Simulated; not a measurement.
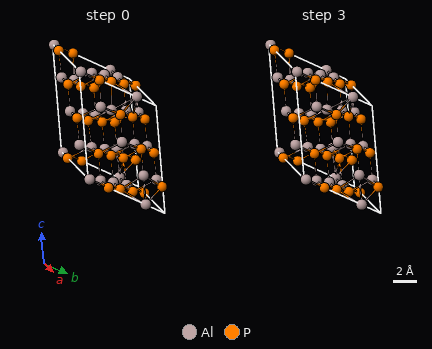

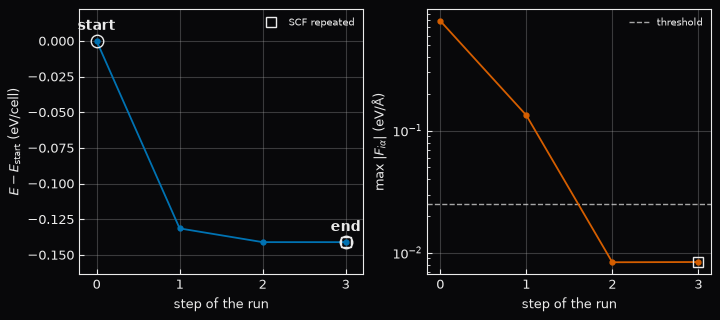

First and last geometry of a relaxation of a defect cell of composition Al$_{17}$P$_{16}$ (cell charge +3), with the history of the run. Style: ball-and-stick. Shown: the cell of the calculation, slightly off an axis.

Theory: DFT PBE, scalar-relativistic, plane waves, PAW; settings changed.

The input:
```yaml
crystal:
  lattice:
    - [5.5073398859, 5.5073398859, -5.5073398859]
    - [-5.5073398859, -5.5073398859, -5.5073398859]
    - [-5.5073398859, 5.5073398859, 5.5073398859]
  atoms:
    - { symbol: Al, position: [0.2516033926, 0.002570795, 0.7535757321] }
    - { symbol: Al, position: [0.5002117691, 0.7501480621, 0.7478700785] }
    - { symbol: Al, position: [0.7268360153, 0.4800835972, 0.7243105755] }
    - { symbol: Al, position: [0.7524768668, 0.0024858558, 0.2525158943] }
    - { symbol: Al, position: [-0.0021609593, 1.0213961053, -0.0010031104] }
    - { symbol: Al, position: [0.2738182413, 0.751546179, 0.0037610782] }
    - { symbol: Al, position: [0.5001479313, 0.4978611684, 0.0001948217] }
    - { symbol: Al, position: [0.7469204946, 0.2509939482, 0.0002020083] }
    - { symbol: Al, position: [-0.0007828527, 0.2509834862, 0.7479951331] }
    - { symbol: Al, position: [0.4983462925, -0.0029723106, 0.4993101996] }
    - { symbol: Al, position: [0.7469508597, 0.7501530251, 0.5011962657] }
    - { symbol: Al, position: [-0.0019932174, 0.7525857016, 0.2720114986] }
    - { symbol: Al, position: [0.2514943394, 0.5033120331, 0.2524217784] }
    - { symbol: Al, position: [0.4983284312, 0.2493029734, 0.2470435635] }
    - { symbol: Al, position: [-0.0008015366, 0.4978443165, 0.5011631074] }
    - { symbol: Al, position: [0.2459999772, 0.2492289577, 0.4992514149] }
    - { symbol: P, position: [0.2440123504, 0.9953007427, -0.001472728] }
    - { symbol: P, position: [0.514745662, 0.7501483246, 0.0001961803] }
    - { symbol: P, position: [0.7552673458, 0.5021165066, 0.0016918616] }
    - { symbol: P, position: [0.7492068161, 0.0001196597, 0.5001592931] }
    - { symbol: P, position: [-0.0047010934, 0.991003984, 0.2438317426] }
    - { symbol: P, position: [0.2417702689, 0.749096191, 0.2450081145] }
    - { symbol: P, position: [0.4992945845, 0.500233133, 0.2502309909] }
    - { symbol: P, position: [0.7492133343, 0.2501892265, 0.250250226] }
    - { symbol: P, position: [-0.000778332, 0.2654503743, 0.0002547974] }
    - { symbol: P, position: [0.4991862847, 1.0001314107, 0.750161995] }
    - { symbol: P, position: [0.7527966795, 0.751810541, 0.7541309164] }
    - { symbol: P, position: [-0.0006960972, 0.7502179467, 0.5158636443] }
    - { symbol: P, position: [0.2492154384, 0.5001812756, 0.5001914128] }
    - { symbol: P, position: [0.4838736288, 0.2348266014, 0.4848384986] }
    - { symbol: P, position: [0.0020173697, 0.5077344846, 0.7585672658] }
    - { symbol: P, position: [0.2492322699, 0.2501853968, 0.7501904884] }
    - { symbol: Al, position: [-0.0003107821, 0.7498651587, 0.0034261914] }
  host:
    lattice:
      - [0.0, 2.7536699429, 2.7536699429]
      - [2.7536699429, 0.0, 2.7536699429]
      - [2.7536699429, 2.7536699429, 0.0]
    atoms:
      - { symbol: Al, position: [0.0, 0.0, 0.0] }
      - { symbol: P, position: [0.75, 0.75, 0.75] }
total_charge: 3
basis:
  ecutwfc: 420
  xc_grid: 2
kpoints:
  mp_grid: { grid: [2, 2, 2], shift: [0.5, 0.5, 0.5] }
hamiltonian:
  xc: pbe
scf:
  occupations: { method: tetrahedron_uncorrected }
output:
  forces: true
  eigenvalues: true
relax:
  adjacent_minimum: "off"
  f_tol: 0.025
  max_steps: 45
```

Run as
```bash
dft run input.yaml --threads 4 --pin off --max-ram 10240MiB --backend cpu --events-out ev --progress --plain --runs-dir out
```

What do the curves and the structures tell?

Answer. It converged. Over 2 accepted moves (3 points after the start) the energy falls by 0.141 eV per cell of the calculation. The largest force component goes from 0.79 to 0.0084 eV/Å. 1 step only repeated the SCF at the same geometry. P19 moves most: 0.060 Å along [1 3 −1]. By element the largest moves are P 0.060 Å, Al 0.053 Å. The lattice vectors keep their values. Among the contacts that change: P27–Al33 2.743 → 2.670 Å, Al12–Al33 2.559 → 2.629 Å, Al8–P19 2.365 → 2.426 Å, Al3–P19 2.496 → 2.436 Å. Among the angles between lasting bonds that change: Al3–P19–Al12 119.7° → 123.7°, Al3–P27–Al5 120.6° → 123.6°, P19–Al3–P30 113.6° → 116.5°. Cost: 26 s on 4 threads of Intel(R) Xeon(R) Platinum 8488C (Sapphire Rapids), with other jobs on the host, peak memory 1.5 GiB.

```
step  E − E(0), meV/atom  largest force component, eV/Å                         note
   0                0.00                         0.7928                             
   1               -3.98                         0.1339                             
   2               -4.27                         0.0084                             
   3               -4.27                         0.0084  same geometry, SCF repeated
```

Limits of the set-up: the cell is charged, on a uniform background, and energies carry no finite-size correction.
